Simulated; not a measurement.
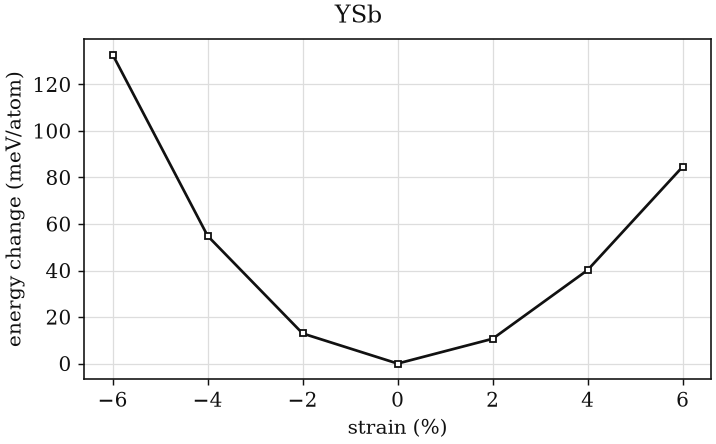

The figure shows the energy change against strain for YSb, space group Fm-3m (No. 225).

The given structure:
```yaml
crystal:
  lattice:
    - [3.10215, 3.10215, 0.00000]
    - [-3.10215, 3.10215, 0.00000]
    - [0.00000, 0.00000, 6.20431]
  atoms:
    - { symbol: Y, position: [0.50000, 0.50000, 0.00000] }
    - { symbol: Y, position: [0.00000, 0.00000, 0.50000] }
    - { symbol: Sb, position: [0.00000, 0.00000, 0.00000] }
    - { symbol: Sb, position: [0.50000, 0.50000, 0.50000] }
```

How it was computed, with an electronic-structure code: energy, stress and cell of a relaxed crystal along a series of strains, atoms and what the cell freedom names relaxed within the symmetry; stress is positive in compression; plane waves with PAW datasets, Γ-centred k mesh; energies extrapolated to zero smearing. Level: PBE, no spin polarisation.

```csv
setting,value
wave cutoff,420 eV
k mesh,10×10×8
occupations,Gaussian
smearing width,0.1 eV
strain kind,biaxial in the ab plane
cell freedom,length and tilt of c free
```

From this curve and the settings, what does the calculation give for the volume change, c/a and stress xx at the same points?

The volume change rises from −10.28 % at strain −6 % to 10.79 % at 6 %. The c/a falls from 1.5277 at strain −6 % to 1.3156 at 6 %. The stress xx falls from 13.84 GPa at strain −6 % to −6.51 GPa at 6 %, and changes sign near 0 %.

| strain (%) | volume change (%) | c/a | stress xx (GPa) |
| --- | --- | --- | --- |
| −6 | −10.28 | 1.5277 | 13.84 |
| −4 | −6.89 | 1.4883 | 8.12 |
| −2 | −3.47 | 1.4504 | 3.59 |
| 0 | 0.00 | 1.4142 | 0.03 |
| 2 | 3.52 | 1.3796 | −2.76 |
| 4 | 7.12 | 1.3467 | −4.90 |
| 6 | 10.79 | 1.3156 | −6.51 |

Wall-clock times with 4 atoms in the input: PBE single point, 8.8 s; PBE cell relaxation (6 runs), 64 to 90 s each. They ran on one thread (processor not recorded). Launch command: `dft run input.yaml --threads 1 --pin off --max-ram 1331MiB --backend cpu --events-out ev --progress --plain --runs-dir out`. Each time covers all that its run computed. The program was a development build.
